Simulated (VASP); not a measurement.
**What a change does: single-point calculation on TaO2**

System: TaO2 (P4₂/mnm, 6 atoms in the cell).
Method of run 1: Kohn-Sham DFT of a periodic cell, PBE, VASP PAW PBE potentials, minimal, no spin polarisation (VASP 6.6.1).

The structure derives from a Materials Project entry. 

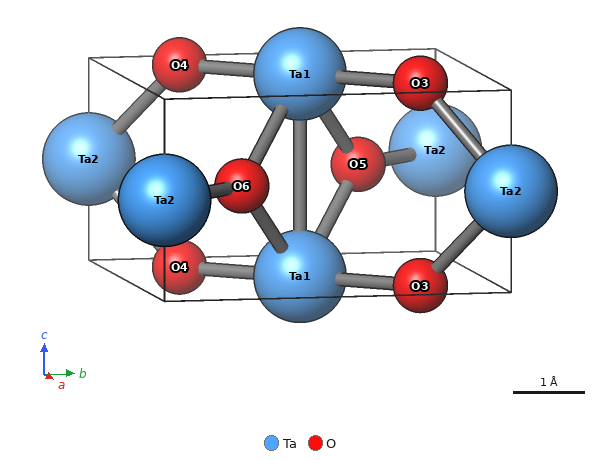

**Figure 1.** The structure as given in the input (ball-and-stick view of the cell of the calculation, seen slightly off an axis; atoms are numbered from 1 in the order of the input).

## INCAR, run 1
```
SYSTEM = TaO2
ADDGRID = .False.
ALGO = Normal
EDIFF = 1E-8
ENCUT = 900
GGA = PE
ISIF = 2
ISMEAR = 0
LASPH = .True.
LCHARG = .False.
LREAL = .False.
LWAVE = .False.
NBANDS = 26
NELM = 100
PREC = Accurate
SIGMA = 0.02
```

## KPOINTS, run 1
```
k-points
0
Gamma
  5 5 8
  0 0 0
```

## POSCAR, run 1
```
TaO2
1.0
    5.0071460000      0.0000000000      0.0000000000
    0.0000000000      5.0071460000      0.0000000000
    0.0000000000      0.0000000000      2.8761010000
Ta O
2 4
Direct
    0.5000000000      0.5000000000      0.0000000000
    0.0000000000      0.0000000000      0.5000000000
    0.7852760000      0.7852760000      0.0000000000
    0.2147240000      0.2147240000      0.0000000000
    0.2852760000      0.7147240000      0.5000000000
    0.7147240000      0.2852760000      0.5000000000
```

Command:
```bash
cat potpaw_PBE.64/Ta/POTCAR potpaw_PBE.64/O/POTCAR > POTCAR
mpirun -np 1 vasp_std > vasp.out
```

Hardware: 1 thread of Intel Xeon (Granite Rapids), 64 GiB of memory available, shared host.

## OSZICAR and lines of OUTCAR (run 1)
```
N       E                     dE             d eps       ncg     rms          rms(c)
DAV:   1     0.230215174534E+03    0.23022E+03   -0.23964E+04  1560   0.188E+03
DAV:   2    -0.520170783953E+02   -0.28223E+03   -0.27080E+03  1998   0.334E+02
DAV:   3    -0.691106348055E+02   -0.17094E+02   -0.16857E+02  2074   0.792E+01
DAV:   4    -0.693129638724E+02   -0.20233E+00   -0.20202E+00  1942   0.899E+00
DAV:   5    -0.693150016086E+02   -0.20377E-02   -0.20364E-02  2060   0.902E-01    0.382E+01
DAV:   6    -0.595811357253E+02    0.97339E+01   -0.43578E+01  1886   0.374E+01    0.153E+01
DAV:   7    -0.592348606003E+02    0.34628E+00   -0.20810E+00  1930   0.988E+00    0.106E+01
DAV:   8    -0.591069078745E+02    0.12795E+00   -0.39195E-01  2026   0.440E+00    0.279E+00
DAV:   9    -0.590951301345E+02    0.11778E-01   -0.24879E-02  1928   0.114E+00    0.206E-01
DAV:  10    -0.590950279538E+02    0.10218E-03   -0.31437E-03  2016   0.323E-01    0.360E-02
DAV:  11    -0.590950289311E+02   -0.97727E-06   -0.45220E-05  1922   0.432E-02    0.161E-02
DAV:  12    -0.590950384301E+02   -0.94990E-05   -0.23328E-05  2036   0.297E-02    0.219E-03
DAV:  13    -0.590950387801E+02   -0.35002E-06   -0.60452E-07  2050   0.441E-03    0.217E-03
DAV:  14    -0.590950388027E+02   -0.22566E-07   -0.21337E-07  1748   0.289E-03    0.269E-04
DAV:  15    -0.590950388941E+02   -0.91409E-07   -0.14415E-08  1486   0.780E-04    0.171E-04
DAV:  16    -0.590950389124E+02   -0.18345E-07   -0.18161E-09   912   0.314E-04    0.118E-04
DAV:  17    -0.590950389145E+02   -0.20523E-08   -0.36167E-10   862   0.121E-04
   1 F= -.59095039E+02 E0= -.59094841E+02  d E =-.395126E-03
[... from OUTCAR:]
  free energy    TOTEN  =       -59.09503891 eV
  energy without entropy =      -59.09464379  energy(sigma->0) =      -59.09484135
 E-fermi :   5.5715     XC(G=0): -11.2031     alpha+bet :-10.9451
  free  energy   TOTEN  =       -59.0950389145 eV
  energy  without entropy=      -59.0946437885  energy(sigma->0) =      -59.09484135
```

For run 2 the input was changed thus:
```diff
-    0.5000000000      0.5000000000      0.0000000000
-    0.0000000000      0.0000000000      0.5000000000
-    0.7852760000      0.7852760000      0.0000000000
-    0.2147240000      0.2147240000      0.0000000000
-    0.2852760000      0.7147240000      0.5000000000
-    0.7147240000      0.2852760000      0.5000000000
+    0.5010950000      0.5001000000      0.0304530000
+   -0.0059710000      0.0172300000      0.4922650000
+    0.7899030000      0.7890540000      0.0022620000
+    0.2232190000      0.2147070000      0.0363690000
+    0.2725970000      0.7288750000      0.4674690000
+    0.7095530000      0.2688760000      0.4966430000
```

What does this change do to the results?

With the same functional and potentials, run 2 lies 72.6 meV per atom higher. The pressure goes from −1.37 to 1.02 GPa. The largest force goes from 0.166 to 2.640 eV/Å. The number of SCF iterations is the same. The irreducible k-points go from 30 to 101. On the same kind of shared host run 2 took about 3.4 times as long.

## OSZICAR and lines of OUTCAR (run 2)
```
N       E                     dE             d eps       ncg     rms          rms(c)
DAV:   1     0.232400766256E+03    0.23240E+03   -0.23994E+04  5252   0.189E+03
DAV:   2    -0.514007164522E+02   -0.28380E+03   -0.27088E+03  6740   0.331E+02
DAV:   3    -0.687931144444E+02   -0.17392E+02   -0.17198E+02  6948   0.803E+01
DAV:   4    -0.689909245753E+02   -0.19781E+00   -0.19747E+00  6592   0.906E+00
DAV:   5    -0.689930248428E+02   -0.21003E-02   -0.20993E-02  6708   0.916E-01    0.394E+01
DAV:   6    -0.591628004396E+02    0.98302E+01   -0.43275E+01  6228   0.377E+01    0.157E+01
DAV:   7    -0.588012062554E+02    0.36159E+00   -0.21117E+00  6306   0.101E+01    0.109E+01
DAV:   8    -0.586705372252E+02    0.13067E+00   -0.38363E-01  6818   0.441E+00    0.267E+00
DAV:   9    -0.586593991337E+02    0.11138E-01   -0.22980E-02  6326   0.115E+00    0.224E-01
DAV:  10    -0.586592255402E+02    0.17359E-03   -0.25484E-03  6886   0.301E-01    0.886E-02
DAV:  11    -0.586592949352E+02   -0.69395E-04   -0.33680E-04  6612   0.131E-01    0.462E-02
DAV:  12    -0.586593166297E+02   -0.21694E-04   -0.45150E-05  6464   0.436E-02    0.123E-02
DAV:  13    -0.586593218842E+02   -0.52545E-05   -0.74152E-06  7374   0.254E-02    0.745E-03
DAV:  14    -0.586593221096E+02   -0.22538E-06   -0.47862E-06  6954   0.144E-02    0.333E-03
DAV:  15    -0.586593221720E+02   -0.62397E-07   -0.71783E-07  6648   0.617E-03    0.143E-03
DAV:  16    -0.586593221594E+02    0.12601E-07   -0.81461E-08  5962   0.211E-03    0.373E-04
DAV:  17    -0.586593221524E+02    0.70340E-08   -0.10831E-08  3788   0.706E-04
   1 F= -.58659322E+02 E0= -.58659038E+02  d E =-.569211E-03
[... from OUTCAR:]
  free energy    TOTEN  =       -58.65932215 eV
  energy without entropy =      -58.65875294  energy(sigma->0) =      -58.65903755
 E-fermi :   5.5680     XC(G=0): -11.2036     alpha+bet :-10.9451
  free  energy   TOTEN  =       -58.6593221524 eV
  energy  without entropy=      -58.6587529415  energy(sigma->0) =      -58.65903755
```

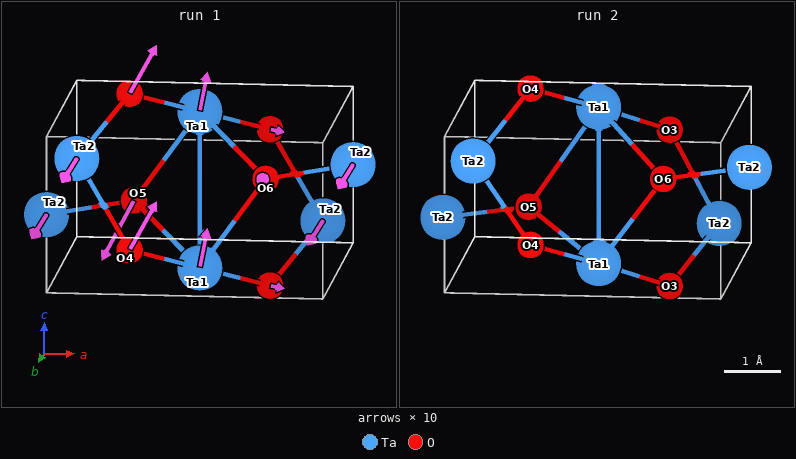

**Figure 2.** The two input geometries at one scale (ball-and-stick view of the cell of the calculation, seen at an oblique angle). The pink arrows on the first give the shifts of the atoms relative to the cell, with their mean removed, magnified 10 times. The largest move is that of O5, 0.13 Å. By element the largest moves are O 0.13 Å, Ta 0.08 Å. (The mean shift of all atoms is removed.) The cell stays as it was. Among the contacts that change: Ta1–O5 2.093 → 2.290 Å, Ta2–O6 2.020 → 1.902 Å, Ta1–O6 2.093 → 2.188 Å, Ta2–O4 2.093 → 2.003 Å.

## The two runs side by side

```tsv
quantity	run 1	run 2
outcome	converged	converged
free energy per atom (eV)	−9.8492	−9.7766
gap on the mesh (eV)	0.00	0.00
pressure (GPa)	−1.37	1.02
largest force (eV/Å)	0.166	2.640
SCF iterations	17	17
irreducible k-points	30	101
plane waves at Γ	4455	4455
```

For both runs: Spin–orbit coupling is left out, which matters for Ta.

Of two timed runs behind this (PBE single point; inputs of 6 atoms), the shorter took 55 s of wall time and the longer 3.1 min, on one MPI rank of Intel Xeon 6975P-C (Granite Rapids). The machines were shared with other jobs.
